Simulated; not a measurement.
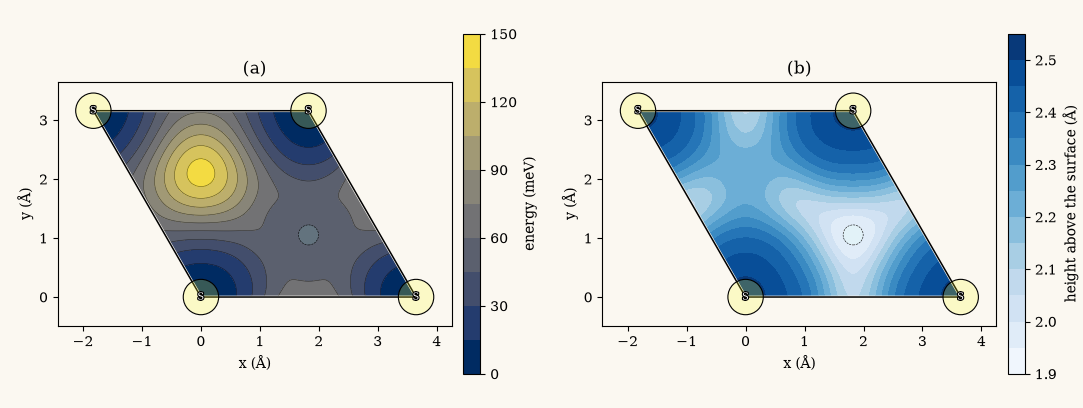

Ag on a two-dimensional sheet of ZrS₂ (1T type) (3 atoms of substrate and one adsorbate in a 1 × 1 cell). Ag is moved over the surface cell; relaxed at each place: the height of the adsorbate's atoms; substrate rigid; the origin of the map has the adsorbate above S3. Places are given modulo a cell vector. The map is drawn in real space over the plane of the surface. Grid: 6 × 6 points; 10 points were computed and 26 follow by symmetry. All energies are given in meV relative to the lowest grid point. With one adsorbate in each 1 × 1 cell, its nearest image is 3.6 Å away, so neighbouring adsorbates interact. These are results of DFT PBE+D3(BJ), scalar-relativistic, plane waves, PAW, not measurements. Settings: cutoff 420 eV, k-mesh 9×9×1, gaussian smearing 0.05 eV, spin-polarised.

Panel (a) is the energy; panel (b) is the computed height above the surface, in Å.

Drawn: filled contours, labelled circles for the atoms of the top layer and small ones for the second layer, the outline of one cell of the plane. Between grid points the surface is interpolated.

How does the height above the surface vary over the map, and what is it at the lowest grid point?

Answer. It runs from 1.93 Å at a threefold hollow over a second-layer Zr atom, (4/6, 2/6) of the cell vectors to 2.52 Å at the top site over a surface S atom, (0/6, 0/6) of the cell vectors. At the lowest grid point, the top site over a surface S atom, (0/6, 0/6) of the cell vectors, it is 2.52 Å.

```tsv
second ↓, first →	0/6	1/6	2/6	3/6	4/6	5/6
5/6	2.46	2.39	2.21	2.21	2.39	2.46
4/6	2.31	2.21	2.24	2.21	2.31	2.35
3/6	2.09	2.21	2.21	2.09	2.09	2.09
2/6	2.31	2.39	2.31	2.09	1.93	2.09
1/6	2.46	2.46	2.35	2.09	2.09	2.35
0/6	2.52	2.46	2.31	2.09	2.31	2.46
```

PAW datasets: the set soft_1.

Run time: the run behind this (4 atoms in its input) took 6.4 min of wall time on one thread of AMD EPYC 9R45 (Zen 5). The command was `dft run input.yaml --threads 1 --pin off --max-ram 3072MiB --backend cpu --events-out ev --progress --plain --runs-dir out`. The host was shared, and the program was a development build.
